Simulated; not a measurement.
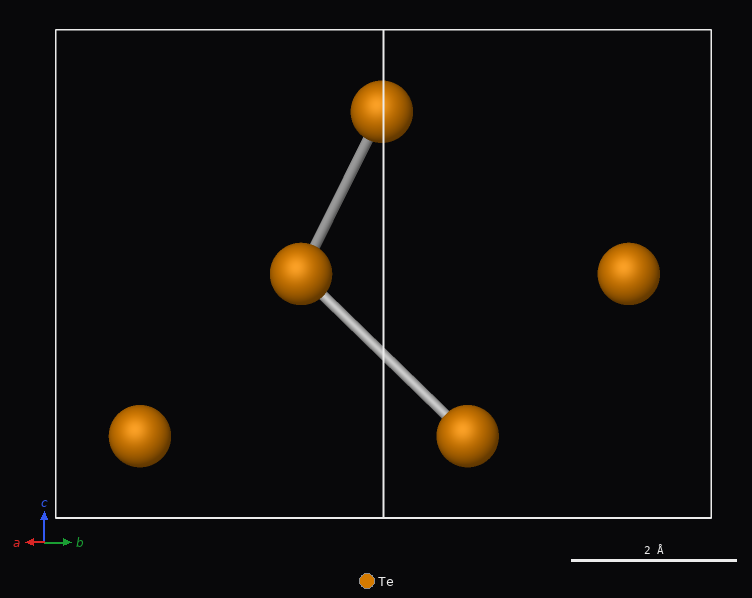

Ball-and-stick drawing of the structure, looking along [110]. One conventional unit cell is framed, with atoms on its boundary repeated.

Size of the cell: a = 7.74 Å, b = 4.66 Å, c = 5.95 Å, α = 90.00°, β = 90.00°, γ = 90.00°.

Contacts drawn as bonds: Te–Te up to 3.20 Å (cut-off distances).

The composition is Te.

**Lattice type?**

Base-centred monoclinic.

**What are the neighbours of Te?**

Each Te has two Te in a bent arrangement at about 2.8 Å.

**Describe the bonded network.**

The bonds build Te chains along [001].

It goes back to a structure listed in the Materials Project. The cell was then strained or its atoms displaced on purpose. The program was used for an electronic-structure calculation on it.

Cost: the HSE06 single point behind this (3 atoms in its input) took 3.2 min of wall time on 4 threads of Arm Neoverse V1, with a peak memory of 3.5 GiB. The host was shared, so the time is rough. The program was a development build.
